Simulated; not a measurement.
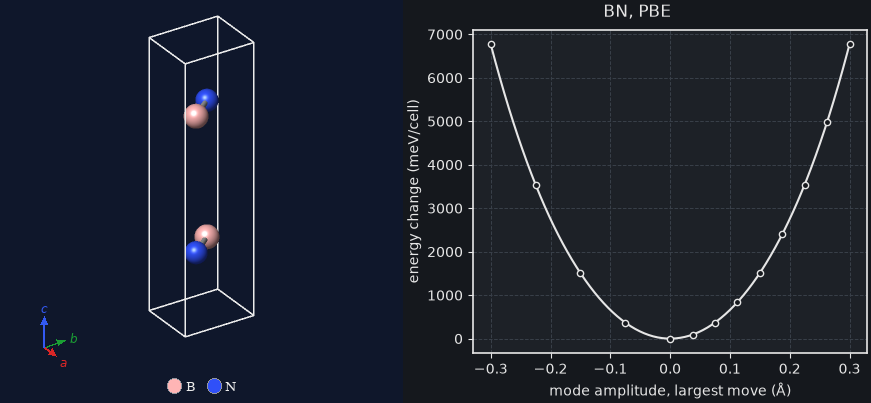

The plot gives the computed energy change against mode amplitude for BN, space group P6_3/mmc (No. 194). The cell is drawn beside the plot.

The given structure:
```yaml
crystal:
  lattice:
    - [2.50399, 0.00000, 0.00000]
    - [-1.25200, 2.16852, 0.00000]
    - [0.00000, 0.00000, 6.66120]
  atoms:
    - { symbol: B, position: [0.33333, 0.66667, 0.25000] }
    - { symbol: B, position: [0.66667, 0.33333, 0.75000] }
    - { symbol: N, position: [0.33333, 0.66667, 0.75000] }
    - { symbol: N, position: [0.66667, 0.33333, 0.25000] }
```

Displacement pattern for amplitude 1 (x, y, z for each atom, in the order of the cell):
| atom | x | y | z |
| --- | --- | --- | --- |
| B1 | 1.00 | 0.00 | 0.00 |
| B2 | 0.00 | 0.00 | 0.00 |
| N3 | 0.00 | 0.00 | 0.00 |
| N4 | −0.77 | 0.00 | 0.00 |

How it was computed, with an electronic-structure code: a normal mode of the cell frozen into a crystal at growing amplitude, by plane-wave density functional theory with PAW datasets, free energies less that of the undisturbed cell, pressure positive in compression; scalar-relativistic. Level: PBE, no spin polarisation.

- wave cutoff: 420 eV
- k mesh: 12×12×4
- occupations: Gaussian
- smearing width: 0.05 eV
- k shift: (0, 0, 0) (mesh steps)
- start: as given

The points at mode amplitude −0.225, −0.075, 0.15 and 0.3 follow from computed ones by symmetry.

From this curve and the settings, what does the calculation give for the force along the mode, pressure and gap on the k mesh at the same points?

The force along the mode falls from 53 eV/Å at mode amplitude −0.3000 Å to −53 eV/Å at 0.3000 Å, and changes sign near 0.000 Å. The pressure goes from 62.0 GPa at mode amplitude −0.3000 Å to 62.0 GPa at 0.3000 Å, not monotonically, with a low of 3.3 GPa at 0.0000 Å. The gap on the k mesh stays open and runs from 3.135 eV at mode amplitude −0.3000 Å to 3.135 eV at 0.3000 Å, with its largest value, 4.289 eV, at 0.0000 Å, with its least value, 2.012 eV, at 0.1875 Å.

```csv
"mode amplitude, largest move (Å)",force along the mode (eV/Å),pressure (GPa),gap on the k mesh (eV)
-0.3000,53,62.0,3.135
-0.2250,34,35.3,2.156
-0.1500,21,17.2,2.272
-0.0750,10,6.7,3.769
0.0000,0,3.3,4.289
0.0375,-5,4.2,4.135
0.0750,-10,6.7,3.769
0.1125,-15,11.0,2.903
0.1500,-21,17.2,2.272
0.1875,-27,25.2,2.012
0.2250,-34,35.3,2.156
0.2625,-43,47.5,2.640
0.3000,-53,62.0,3.135
```

Note: atoms far too close at some points of the scan; reference crystal is not relaxed.

Cost: 9 of the runs behind this (PBE single point; inputs of 4 atoms) took 1.6 to 5.6 s of wall time each (median 3.7 s), on 1 to 2 threads of AMD EPYC 7R43 (Zen 3) or Intel Xeon Platinum 8488C (Sapphire Rapids). Launch command of the longest: `dft run input.yaml --threads 2 --pin off --max-ram 5120MiB --backend cpu --events-out ev --progress --plain --runs-dir out`. The hosts were shared with other jobs. The program was a development build.
